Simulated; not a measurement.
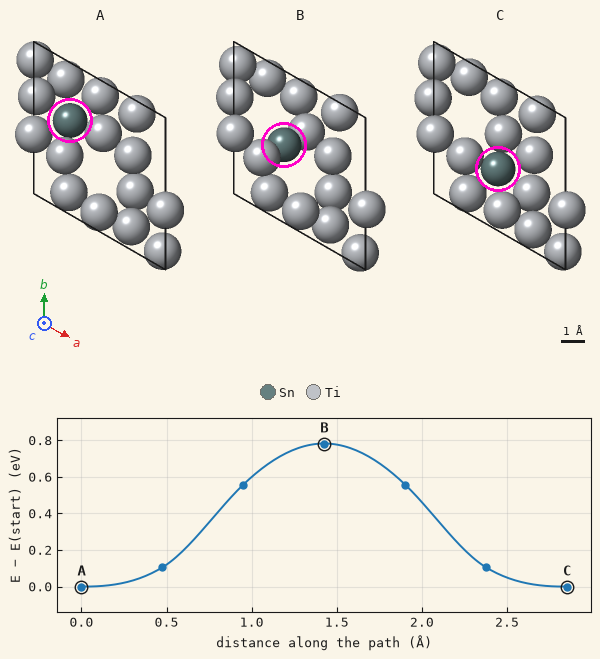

A nudged-elastic-band calculation for a defect cell of composition Ti₁₄Sn (15 atoms in the cell). Images are numbered from 0 (start) to 6 (end). Frames A to C are images 0, 3, 6. A spheres-only model of the simulation cell (origin moved), seen along the c axis. The moving atom is ringed, with any periodic copies.

All numbers below come from DFT PBE, scalar-relativistic, plane waves, PAW.

Input file:
```yaml
crystal:
  lattice:
    - [4.112035046, 4.112035046, -4.112035046]
    - [-4.112035046, -4.112035046, -4.112035046]
    - [-4.112035046, 4.112035046, 4.112035046]
  atoms:
    - { symbol: Sn, position: [0.2687383666, 0.7312616334, 0.0] }
    - { symbol: Ti, position: [0.7338554361, 0.2661445639, 0.0] }
    - { symbol: Ti, position: [0.7460048122, 0.7399333145, 0.4859381267] }
    - { symbol: Ti, position: [0.0145231143, 0.7634161505, 0.251990758] }
    - { symbol: Ti, position: [0.227828555, 0.4801013487, 0.2566369324] }
    - { symbol: Ti, position: [0.4885746074, 0.2374676436, 0.251990758] }
    - { symbol: Ti, position: [0.7765355837, 0.0288083773, 0.2566369324] }
    - { symbol: Ti, position: [0.003208493, -0.003208493, 0.0] }
    - { symbol: Ti, position: [0.5198986513, 0.772171445, 0.7433630676] }
    - { symbol: Ti, position: [0.7625323564, 0.5114253926, 0.748009242] }
    - { symbol: Ti, position: [-0.007168281, 0.5023738526, 0.4952055716] }
    - { symbol: Ti, position: [0.2600666855, 0.2539951878, 0.5140618733] }
    - { symbol: Ti, position: [0.4976261474, 0.007168281, 0.5047944284] }
    - { symbol: Ti, position: [-0.0288083773, 0.2234644163, 0.7433630676] }
    - { symbol: Ti, position: [0.2365838495, -0.0145231143, 0.748009242] }
basis:
  ecutwfc: 420
  xc_grid: 2
kpoints:
  mp_grid: { grid: [4, 4, 4], shift: [0.5, 0.5, 0.5] }
hamiltonian:
  xc: pbe
scf:
  occupations: { method: gaussian, width: 0.1 }
output:
  forces: true
neb:
  images: 5
  f_tol: 0.05
  max_iterations: 70
  order_check: false
  final_atoms:
    - { symbol: Sn, position: [0.4812567621, 0.5187432379, 0.0] }
    - { symbol: Ti, position: [0.7467836125, 0.2532163875, 0.0] }
    - { symbol: Ti, position: [0.757165697, 0.7476240419, 0.5047897389] }
    - { symbol: Ti, position: [-0.0125321441, 0.738574373, 0.2519926894] }
    - { symbol: Ti, position: [0.2300966217, 0.4778219067, 0.2566336122] }
    - { symbol: Ti, position: [0.5134183164, 0.2645248335, 0.2519926894] }
    - { symbol: Ti, position: [0.7788117055, 0.0265369904, 0.2566336122] }
    - { symbol: Ti, position: [0.0161547085, -0.0161547085, 0.0] }
    - { symbol: Ti, position: [0.5221780933, 0.7699033783, 0.7433663878] }
    - { symbol: Ti, position: [0.7354751665, 0.4865816836, 0.7480073106] }
    - { symbol: Ti, position: [0.0039910939, 0.5100642279, 0.5140553218] }
    - { symbol: Ti, position: [0.2523759581, 0.242834303, 0.4952102611] }
    - { symbol: Ti, position: [0.4899357721, -0.0039910939, 0.4859446782] }
    - { symbol: Ti, position: [-0.0265369904, 0.2211882945, 0.7433663878] }
    - { symbol: Ti, position: [0.261425627, 0.0125321441, 0.7480073106] }
```

Launched with:
```bash
dft run input.yaml --threads 4 --pin off --max-ram 10240MiB --backend cpu --events-out ev --progress --plain --runs-dir out
```

Read off the barrier and say what moves.

The Sn atom travels furthest, 2.47 Å from end to end, along [1 −1 0], on a straight line. At the highest image its nearest neighbour (Ti) is 2.84 Å away, against 2.95 Å at the start, and the surrounding atoms stand up to 0.17 Å off the mean of their end positions. The barrier is about 0.78 eV in both directions, with image 3 at the top; the ends have the same energy. The band converged in 6 iterations. The largest component of the band force went from 0.85 to 0.029 eV/Å. The climbing image converged on the top of the path. Its curvatures weren't checked.

Limits of the set-up: the periodic images lie only 7.1 Å apart, so the values are limited by the cell's size.

Cost: the PBE path search behind this (15 atoms in its input) took 21 min of wall time on 4 threads of Arm Neoverse V2, with a peak memory of 4.1 GiB. The host was shared, so the time is rough. The program was a development build.
